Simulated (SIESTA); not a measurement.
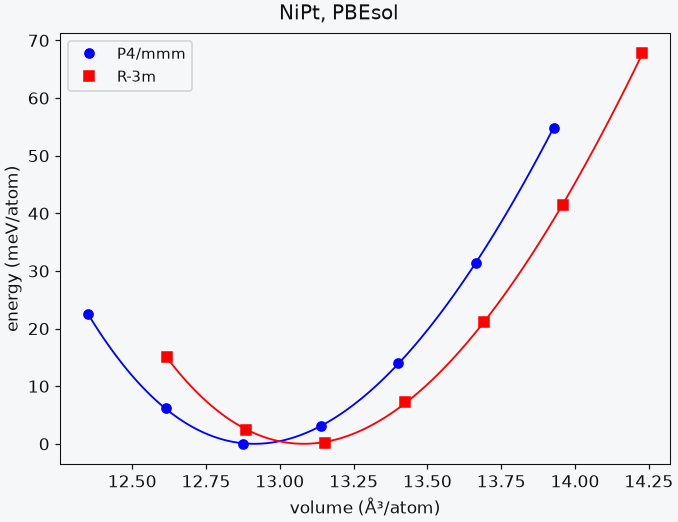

Caption: Energy against volume, with one curve for each structure, for NiPt. Each energy curve has its own zero, so the curves don't rank the structures.

Settings that differ: P4/mmm: k mesh 8×8×6; R-3m: k mesh 11×11×11.

The fitted equilibrium volumes, smallest first, are P4/mmm 12.914, R-3m 13.081 Å³/atom. The fitted bulk moduli, smallest first, are P4/mmm 264.1, R-3m 266.6 GPa.

Method: DFT in numerical atomic orbitals with pseudopotentials, collinear spins; energies at scaled volumes of the given cell, shape and fractions fixed, counted from the fit's minimum, third-order Birch-Murnaghan fit (SIESTA 5.4.2). Level: PBEsol, collinear spin.

occupations Fermi–Dirac; smearing width 0.05 eV; potentials PseudoDojo 0.4 standard, converted to PSML, two zetas on semicore shells.

Caveats: mulliken charges of long orbitals; short basis over semicore shells; spin-orbit coupling left out, heavy elements; the atomic fractions, and in a volume scan the shape, are frozen while scaling, which makes layered, chain and framework solids too stiff.

Run times: of two timed runs behind this (PBEsol equation of state; inputs of 2 atoms), the shorter took 10 min of wall time and the longer 34 min, on one thread of Arm Neoverse V1 or Arm Neoverse V2. The hosts were shared with other jobs.
